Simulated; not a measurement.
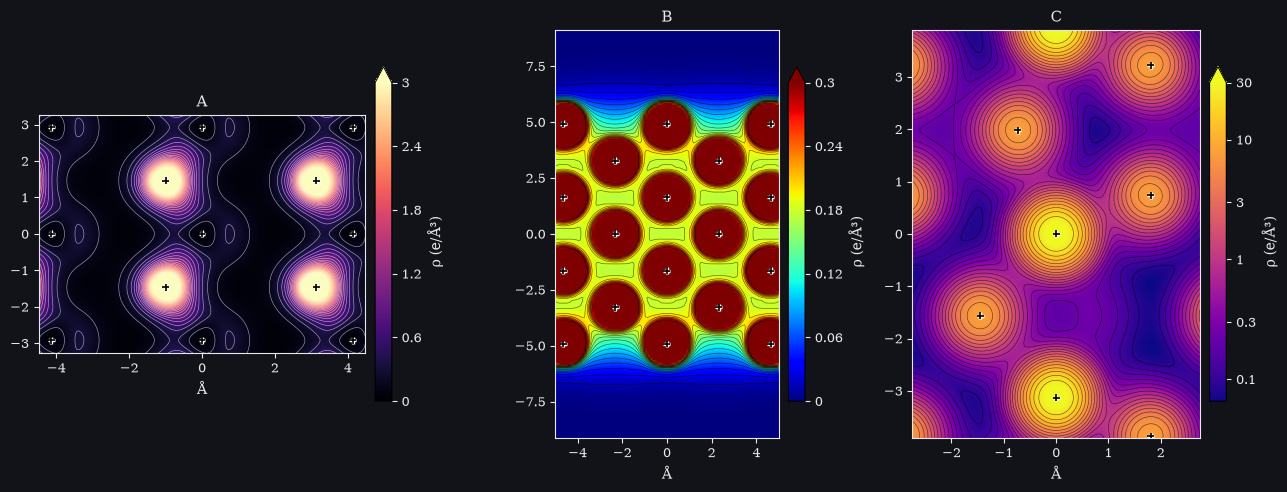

The valence pseudo-density of 3 systems, each on a plane through atoms (crosses mark nuclei in the plane).

Theory: Kohn-Sham DFT of a periodic cell, PBE, built-in PAW.

System 1: HfO2, the (11̄0) plane of the conventional cell. Space group P2₁2₁2; a cell that goes back to a database of computed crystals (as listed there, or changed since), not necessarily the ambient phase; not relaxed (largest force 0.7 eV/Å); computed pressure about 30 GPa in this cell.

System 2: Si3N4, the (101) plane of the conventional cell. Space group P-43m; a generated structure, not necessarily the stable one.

```xyz
7
Lattice="4.1308 0.0000 0.0000 0.0000 4.1308 0.0000 0.0000 0.0000 4.1308" Properties=species:S:1:pos:R:3 pbc="T T T"
Si    0.0000    0.0000    2.0654
Si    2.0654    0.0000    0.0000
Si    0.0000    2.0654    0.0000
N     0.9894    0.9894    3.1414
N     3.1414    3.1414    3.1414
N     0.9894    3.1414    0.9894
N     3.1414    0.9894    0.9894
```

System 3: Ti (slab), the (11̄0) plane of the calculation cell, a cut from vacuum to vacuum. Not relaxed (largest force component 0.6 eV/Å).

```xyz
7
Lattice="3.2820 0.0000 0.0000 0.0000 3.2820 0.0000 0.0000 0.0000 24.8460" Properties=species:S:1:pos:R:3 pbc="T T T"
Ti    1.6410    1.6410    7.5000
Ti    0.0000    0.0000    9.1411
Ti    1.6410    1.6410   10.7819
Ti    0.0000    0.0000   12.4230
Ti    1.6410    1.6410   14.0641
Ti    0.0000    0.0000   15.7049
Ti    1.6410    1.6410   17.3460
```

Question: Match each panel to its system.

Answer: Panel A is system 2, Si3N4: the plane holds Si and N. Si–N (1.77 Å): the density is about 1 e/Å³ at the midpoint. Panel B is system 3, Ti: the plane holds Ti. Ti–Ti (2.84 Å): the density is about 0.19 e/Å³ at the midpoint. Panel C is system 1, HfO2: the plane holds Hf and O. Hf–O (1.95 Å): the density is about 1.1 e/Å³ at the midpoint.

Timing: 3 timed runs behind this (PBE single point; inputs of 7 to 12 atoms) needed 1.9 to 19 s of wall time each, on 4 threads of Arm Neoverse V1 or Arm Neoverse V2. Launch command: `dft run input.yaml --threads 4 --pin off --max-ram 11264MiB --backend cpu --events-out ev --progress --plain --runs-dir out`. The hosts were shared, and the program was a development build.
